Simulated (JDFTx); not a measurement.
# Energy of SnO along an even scaling of the cell

System: SnO (P4/nmm, 4 atoms in the cell).
Method: Kohn-Sham DFT of a periodic cell, PBEsol, PseudoDojo-SR-PBEsol-0.4.1-standard, no spin polarisation (JDFTx 1.7.0 (patched build)).

The 7 runs differ only in the geometry, by an even scaling of the cell at fixed fractional positions. The structure derives from a Materials Project entry.

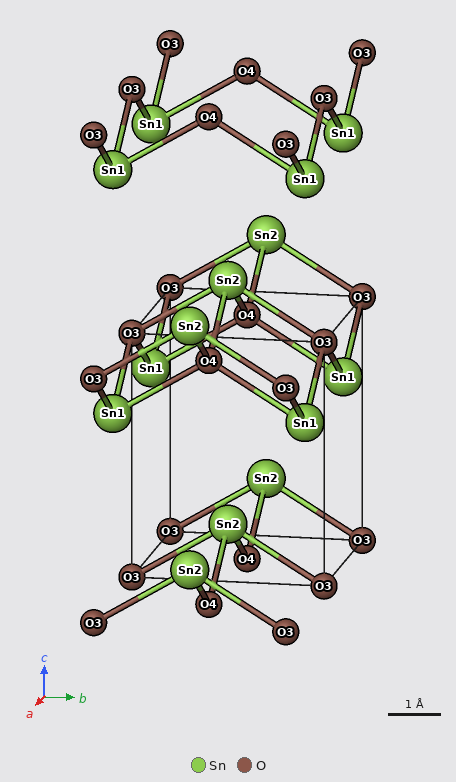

Figure 1. The structure of run 4 (ball-and-stick view of the cell of the calculation, repeated 2 × 1 × 2, seen slightly off an axis; atoms are numbered from 1 in the order of the input). An atom can appear more than once, as a periodic image.

**Input of run 4**
```
lattice \
    7.2068394886     0.0000000000     0.0000000000 \
    0.0000000000     7.2068394886     0.0000000000 \
    0.0000000000     0.0000000000     9.2349277318
coords-type Lattice
ion Sn     0.5000000000     0.0000000000     0.7646261400 1
ion Sn     0.0000000000     0.5000000000     0.2353738600 1
ion O      0.0000000000     0.0000000000     0.0000000000 1
ion O      0.5000000000     0.5000000000     0.0000000000 1

ion-species pseudo/Sn.upf
ion-species pseudo/O.upf
elec-cutoff 42 336
elec-ex-corr gga-PBEsol
kpoint-folding 7 7 6
elec-smearing Fermi 0.0018374661
elec-n-bands 27
electronic-SCF nIterations 100 energyDiffThreshold 1e-09
electronic-minimize nIterations 30 energyDiffThreshold 1e-7
forces-output-coords Cartesian

dump-name run.$VAR
dump End Ecomponents EigStats BandEigs Kpoints Forces Stress ElecDensity Dtot KEdensity
```

Command:
```bash
jdftx -c 1 -i SnO.in -o SnO.out
```

Lattice vectors (Å) and fractional positions of run 4:
```
   3.813695    0.000000    0.000000
   0.000000    3.813695    0.000000
   0.000000    0.000000    4.886913
Sn  0.500000  0.000000  0.764626
Sn  0.000000  0.500000  0.235374
O   0.000000  0.000000  0.000000
O   0.500000  0.500000  0.000000
```

Run 5 differs from it as follows:
```diff
-    7.2068394886     0.0000000000     0.0000000000 \
-    0.0000000000     7.2068394886     0.0000000000 \
-    0.0000000000     0.0000000000     9.2349277318
+    7.2545682934     0.0000000000     0.0000000000 \
+    0.0000000000     7.2545682934     0.0000000000 \
+    0.0000000000     0.0000000000     9.2960879759
```

**Results, with one run withheld**

| run | volume per atom (Å³) | free energy per atom, from the lowest run given (meV) | pressure (GPa) | gap on the mesh (eV) |
| --- | --- | --- | --- | --- |
| 1 | 16.703 | 21.35 | 6.70 | 0.13 |
| 2 | 17.058 | 9.20 | 4.23 | 0.21 |
| 3 | 17.414 | 2.26 | 2.01 | 0.28 |
| 4 | 17.769 | 0.00 | 0.01 | 0.35 |
| 5 | 18.125 | ? | ? | ? |
| 6 | 18.480 | 7.69 | −3.40 | 0.48 |
| 7 | 18.835 | 16.81 | −4.85 | 0.54 |

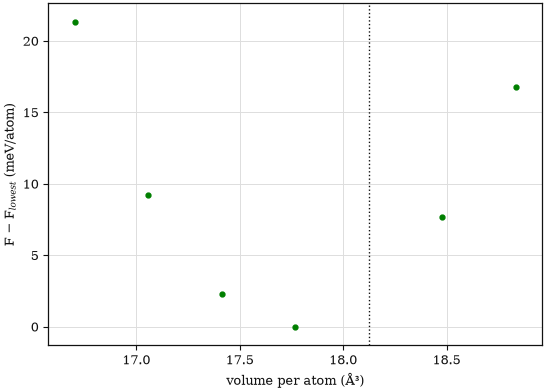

Figure 2. Free energy per atom of the runs given; the dotted line marks run 5.

Fit the runs given and predict run 5.

A cubic polynomial in V^(−2/3) (the Birch–Murnaghan form), fitted to the 6 runs given, misses them by at most 0.01 meV per atom. With x = V^(−2/3) − 0.14733 Å⁻², it reads F = 0.14475 + 559.39 x + 5.4869e+05 x² + 6.6376e+05 x³ (meV per atom). At run 5 it gives 1.96 meV per atom, and the run itself gives 1.95. The slope of the fit gives a pressure −dF/dV of −1.76 GPa there, and the run prints −1.79 GPa. The fit has its minimum at 17.776 Å³ per atom, where V d²F/dV² gives 94.6 GPa. Cell shape and fractional positions are held, so this is the stiffness under even scaling; the relaxed bulk modulus wasn't computed and can be far lower in a crystal of layers, chains or molecules like this one. The gap on the mesh goes, without turning, from 0.13 eV in run 1 to 0.54 eV in run 7; run 5 has 0.42 eV. These are gaps of this functional on this mesh, which can miss the band edges; they aren't the measured gap.

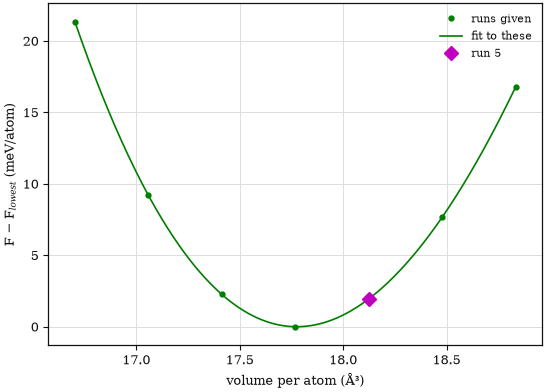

Figure 3. The fit and the withheld run.

**Some lines of the output (run 5)**
```
[...]
unit cell volume = 489.242
     Etot =     -167.4264128863235044
        F =     -167.4264215038540726
	HOMO-LUMO gap: +0.015430
	Optical gap  : +0.072849 at state 1 ( [ +0.000000 +0.000000 +0.166667 ] spin 0 )
```

Timing: 7 timed runs behind this (PBEsol equation of state; inputs of 4 atoms) took 4.4 to 5.9 min of wall time each (median 5.4 min), on one thread of AMD EPYC 7R43 (Zen 3). The hosts were shared with other jobs, which can slow a run.
